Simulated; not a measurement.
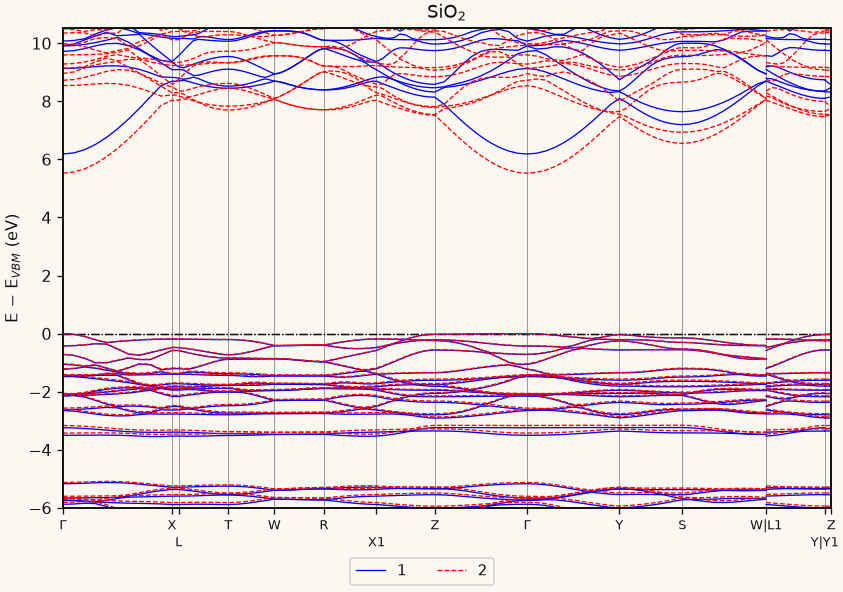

Band structures of SiO$_{2}$, space group Imma, 12 atoms in the primitive cell (a = 7.03 Å, b = 7.03 Å, c = 7.03 Å, α = 136.18°, β = 94.40°, γ = 101.64°), by two methods on the same cell. Each is counted from its own valence-band top.

Which curve is which? The methods: PBE, r2SCAN.

Answer. 1 is r2SCAN; 2 is PBE. r2SCAN gives a gap of 6.19 eV along the path and PBE gives a gap of 5.53 eV along the path.

Settings. r2SCAN: built-in PAW, no spin polarisation, no spin-orbit coupling, 6×6×6 k mesh, 500 eV cutoff, Fermi-Dirac smearing of 0.05 eV. PBE: PseudoDojo standard (PBE files), no spin polarisation, no spin-orbit coupling, 6×6×6 k mesh, 1143 eV cutoff, Fermi-Dirac smearing of 0.05 eV.

In reduced coordinates of the cell that was run, X is (0.325, −0.325, −0.325), L is (0.292, −0.359, −0.292), T is (0, −0.5, 0), W is (−0.25, −0.25, −0.25), R is (0, 0, −0.5), X1 is (−0.325, 0.325, −0.675), Z is (−0.5, 0.5, −0.5), Y is (−0.466, −0.466, 0.466), S is (−0.5, 0, 0), L1 is (−0.292, −0.641, 0.292) and Y1 is (−0.534, 0.466, −0.466). LDA, GGA and most meta-GGA functionals understate gaps. The usual form of SiO2 is α-quartz. r2SCAN: the PAW data sets were made with another functional.

Wall time of the runs with 12 atoms in the input: r2SCAN band structure, 52 s on 4 threads of Intel Xeon at 2.7 GHz; PBE band structure, 3.3 min on 4 threads of Intel Xeon at 2.5 GHz (Skylake/Cascade Lake). Each time covers all that its run computed. The hosts were shared with other jobs. The program was a development build.
